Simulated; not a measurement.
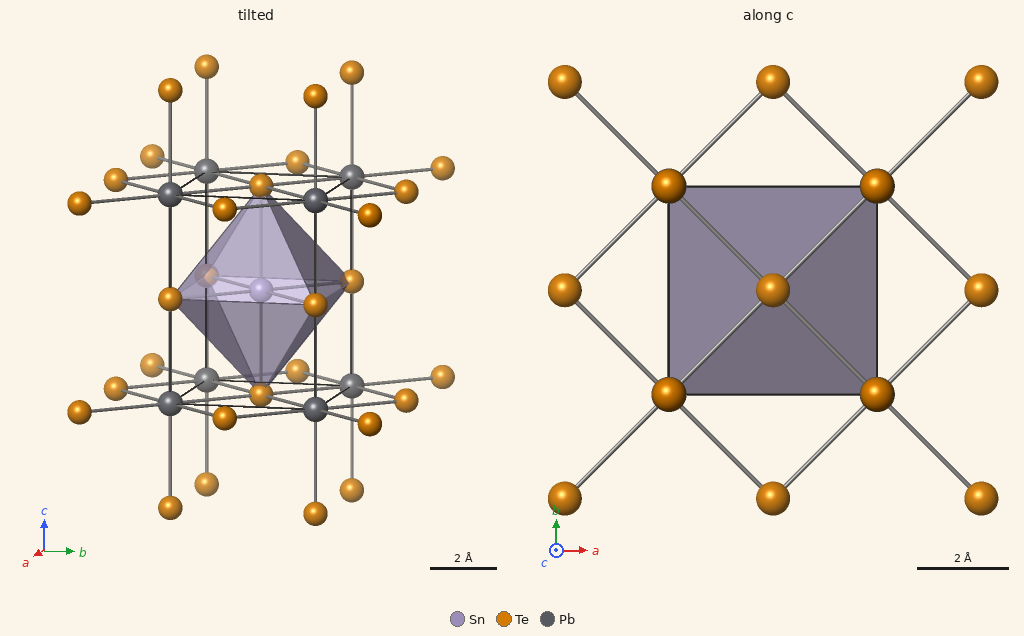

Crystal structure, polyhedral style, seen slightly off an axis and along the c axis. Atoms at the boundary of the conventional unit cell (the box) are drawn once for each face, edge or corner they touch. A few atoms beyond the faces are included.

SnTe2Pb, space group P4/mmm (No. 123), a = 4.59 Å, b = 4.59 Å, c = 6.49 Å, α = 90.00°, β = 90.00°, γ = 90.00°.

Run with DFT PBE, scalar-relativistic, plane waves, PAW and these settings: an energy cutoff of 420 eV, 8×8×6 k-mesh, Gaussian smearing of 0.01 eV, no spin polarisation.

Predict the gap.

A semiconductor at this level, with a gap of 0.14 eV.

What is the pressure at this volume?

The computed pressure is 0.0 GPa, close to zero.

Provenance: a structure listed in the Materials Project. Earlier steps of the study may have refined or changed the cell and positions. A calculation with the program used it as input.
